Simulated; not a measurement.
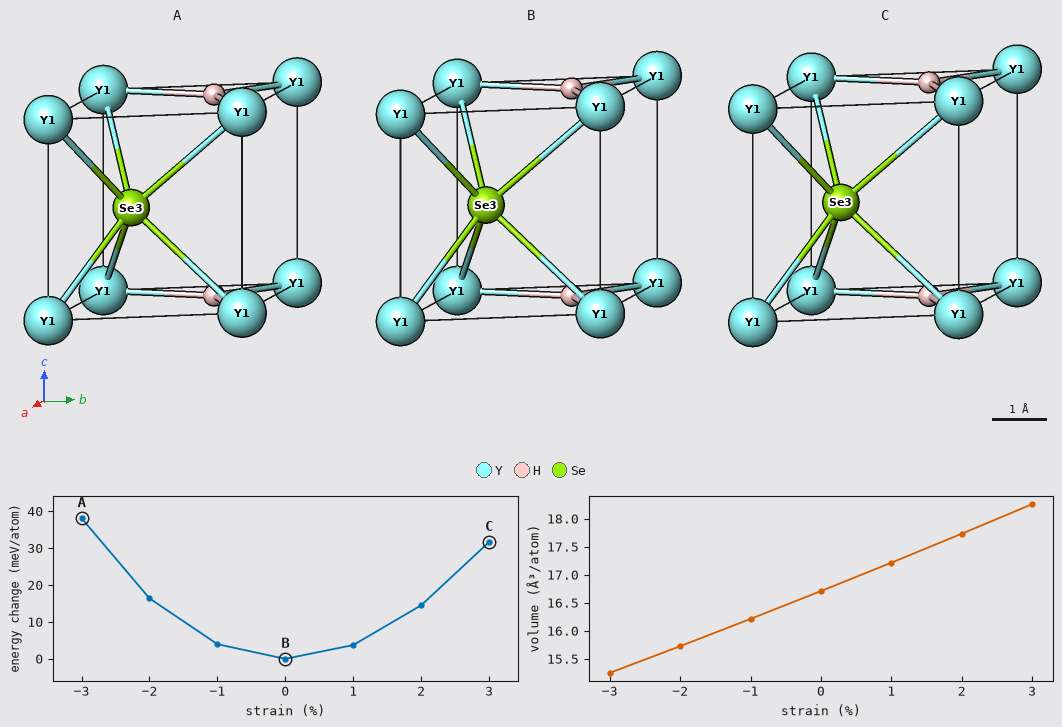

Members of a series of calculations on solid YHSe (set up in P-6m2), marked on the first curve. The picture is a ball-and-stick view of the cell of the calculation, seen slightly off an axis.

These are results of DFT PBE, scalar-relativistic, plane waves, PAW, not measurements. Set-up: plane-wave cutoff 420 eV; k-point mesh 9 × 9 × 8; occupations gaussian; smearing width 0.02 eV; no spin polarisation.

Describe the series.

Equal strain along all axes, cell held, atoms relaxed. A (strain −3.0 %): energy change 38.1 meV/atom, volume 15.25 Å³ per atom. B (strain 0.0 %): energy change 0.0 meV/atom, volume 16.71 Å³ per atom. C (strain 3.0 %): energy change 31.7 meV/atom, volume 18.26 Å³ per atom. The rest compares A with C. Cell: a = b 3.729 → 3.960 Å (+6.2 %), c 3.799 → 4.034 Å (+6.2 %). Volume +19.7 %. Among the bonded contacts that change: Se–Y 2.871 → 3.049 Å, H–Y 2.153 → 2.286 Å.

Timing: 7 of the runs behind this (PBE single point; inputs of 3 atoms) needed 5.5 to 10 s of wall time each (median 7 s), on one thread (processor not recorded). The program was a development build.
